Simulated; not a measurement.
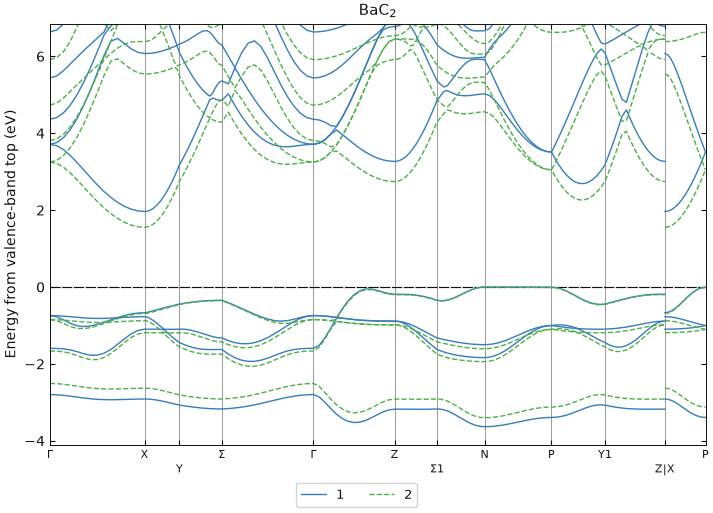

Band structures of BaC₂, space group I4/mmm (No. 139), 3 atoms in the primitive cell (a = 4.407 Å, c = 7.269 Å (tetragonal axes)), by two methods on the same cell. Each is counted from its own valence-band top.

**Which curve is which? The methods: r2SCAN, PBEsol.**

1 is r2SCAN; 2 is PBEsol. r2SCAN gives a gap of 1.97 eV along the path and PBEsol gives a gap of 1.55 eV along the path.

Settings. r2SCAN: built-in PAW, no spin polarisation, no spin-orbit coupling, 9×9×9 k mesh, 500 eV cutoff, Fermi-Dirac smearing of 0.05 eV. PBEsol: built-in PAW, no spin polarisation, no spin-orbit coupling, 9×9×9 k mesh, 420 eV cutoff, Fermi-Dirac smearing of 0.05 eV.

In reduced coordinates of the cell that was run, X is (0, 0, 0.5), Y is (−0.184, 0.184, 0.5), Σ is (−0.342, 0.342, 0.342), Z is (0.5, 0.5, −0.5), Σ1 is (0.342, 0.658, −0.342), N is (0, 0.5, 0), P is (0.25, 0.25, 0.25) and Y1 is (0.5, 0.5, −0.184). Spin-orbit coupling is left out, which matters for Ba. The PAW data sets were made with another functional. LDA, GGA and most meta-GGA functionals understate gaps. The cell comes from a database of computed structures, and whether it is the stable form of this composition wasn't checked.

Wall time of the runs with 3 atoms in the input: r2SCAN band structure, 11 s on 2 threads of Intel Xeon at 2.7 GHz; PBEsol band structure, 13 s on one thread of Intel Xeon at 2.3 GHz. This isn't a like-for-like benchmark. The hosts were shared with other jobs. The program was a development build.
